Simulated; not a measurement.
# TiAl: what the fields show

Input file:

```
crystal:
  lattice:
    - [3.171345645, 0.0, 0.0]
    - [0.0, 3.171345645, 0.0]
    - [0.0, 0.0, 3.171345645]
  atoms:
    - { symbol: Ti, position: [0.0, 0.0, 0.0] }
    - { symbol: Al, position: [0.5, 0.5, 0.5] }
basis:
  ecutwfc: 500
kpoints:
  mp_grid: { grid: [10, 10, 10] }
hamiltonian:
  xc: r2scan
scf:
  occupations: { method: gaussian, width: 0.15 }
output:
  forces: true
  stress: true
  eigenvalues: true
  write_density: true
  write_potential: true
  elf: true
  volumetric_format: npy
```

Launched as:

```sh
dft run input.yaml --threads 2 --pin off --max-ram 5120MiB --backend cpu --events-out ev --progress --plain --runs-dir out
```

Below, planes, directions and counts refer to the conventional cell (a = 3.17 Å, b = 3.17 Å, c = 3.17 Å, α = 90.00°, β = 90.00°, γ = 90.00°).

Space group Pm-3m; a cell that goes back to a database of computed crystals (as listed there, or changed since), not necessarily the ambient phase; computed without spin polarisation.

Method: DFT r2SCAN, scalar-relativistic, plane waves, PAW.

The density is the valence pseudo-density of a PAW calculation; it isn't the true density close to the nuclei.

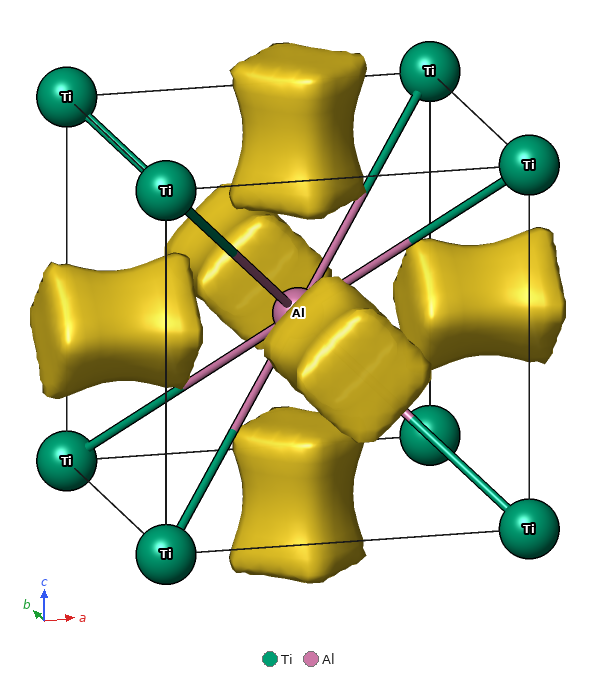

Figure 1. Isosurface of the ELF at 0.65 (yellow), seen at an oblique angle. Only the valence region is drawn (cores and ρ < 0.01 e/Å³ removed). Sticks mark near contacts.

Identify the bonds, lone pairs and shells in this picture.

Answer. The ELF exceeds this value in three pockets between the atoms, centred on no nucleus (multi-centre or interstitial), counted in one cell of 2 atoms. Any copies at cell faces, edges or corners count once.


Ti–Al (2.75 Å): the ELF is about 0.25 at the midpoint; no shared electron pair shows on this line.

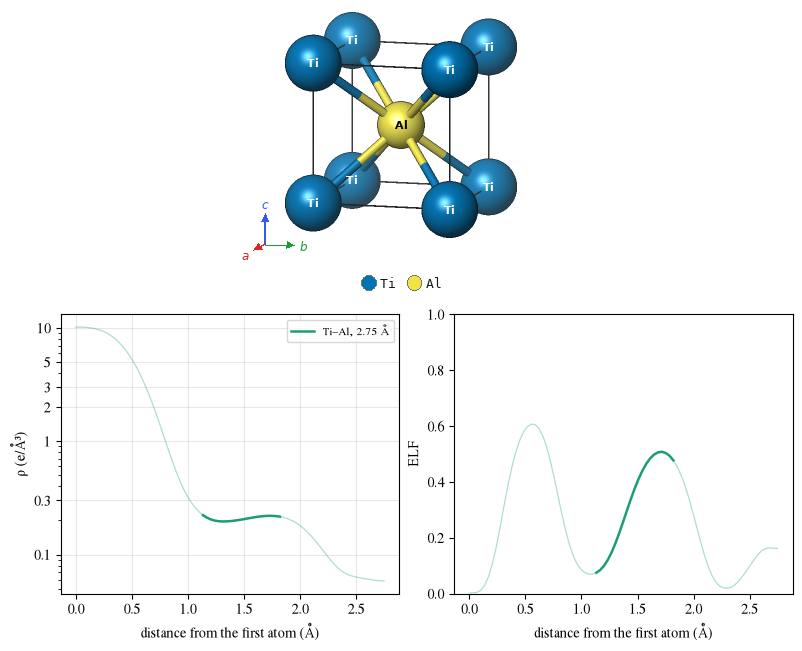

Figure 2. Valence electron density and ELF along straight lines between neighbouring atoms. Thin, pale parts lie inside the atomic spheres. The structure is drawn too.

What can be read from the curves?

Answer. Ti–Al (2.75 Å): ρ at the midpoint is about 0.2 e/Å³; the ELF is about 0.25 at the midpoint (no shared electron pair shows on this line).

Does the calculation make it a metal, or give it a gap?

Answer. It is gapless in this calculation (a metal or semimetal).
